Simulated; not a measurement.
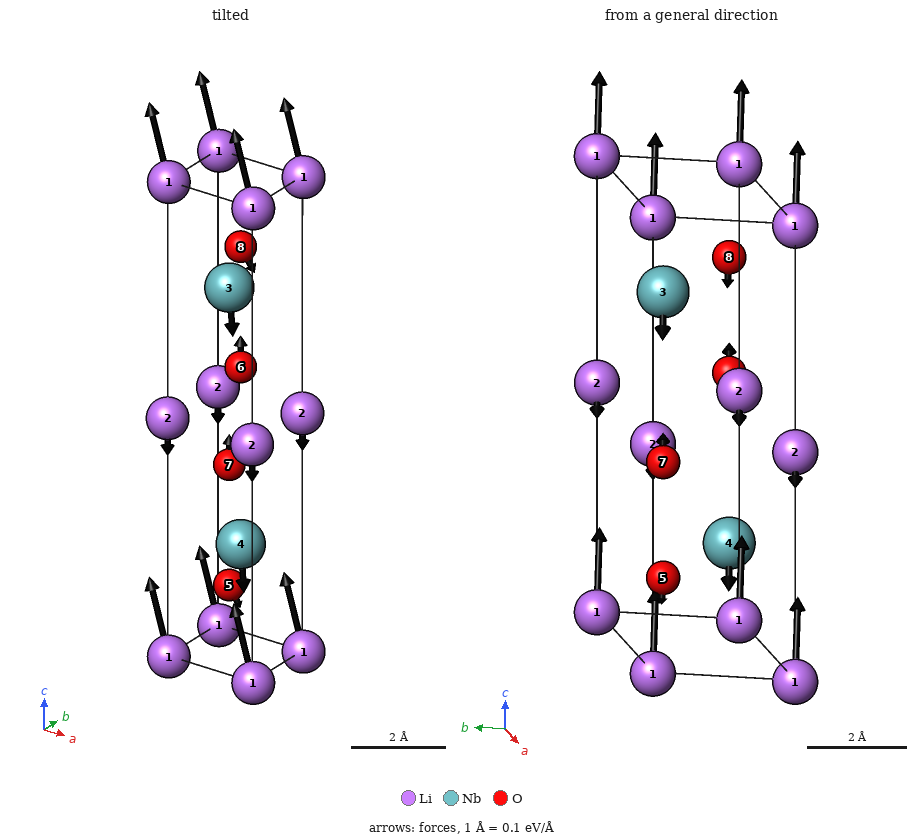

An orthographic spheres-only view of the structure, slightly off an axis and from a general direction. The simulation cell is outlined; an atom on or near a face, edge or corner is repeated at each equivalent position. The arrows are the computed forces on the atoms.

System: LiNbO2. Theory: DFT r2SCAN, scalar-relativistic, plane waves, PAW. Numerical settings: a 500 eV plane-wave basis, Brillouin-zone sampling on a 12×12×4 mesh, Gaussian smearing of 0.05 eV, no spin polarisation.

**Is the structure at a minimum of the energy?**

No. The atoms still feel forces of up to about 0.13 eV/Å, above a usual threshold of 0.01 to 0.03 eV/Å.

**Which atom carries the strongest force?**

Li1, about 0.13 eV/Å.

Provenance: a structure as deposited in the Crystallography Open Database. The cell was then strained or its atoms displaced on purpose. It was the input of a calculation with the program.

The r2SCAN single point behind this (8 atoms in its input) took 20 s of wall time on 2 threads of Intel Xeon 6975P-C (Granite Rapids), with a peak memory of 0.83 GiB. The host was shared with other jobs. The program was a development build.
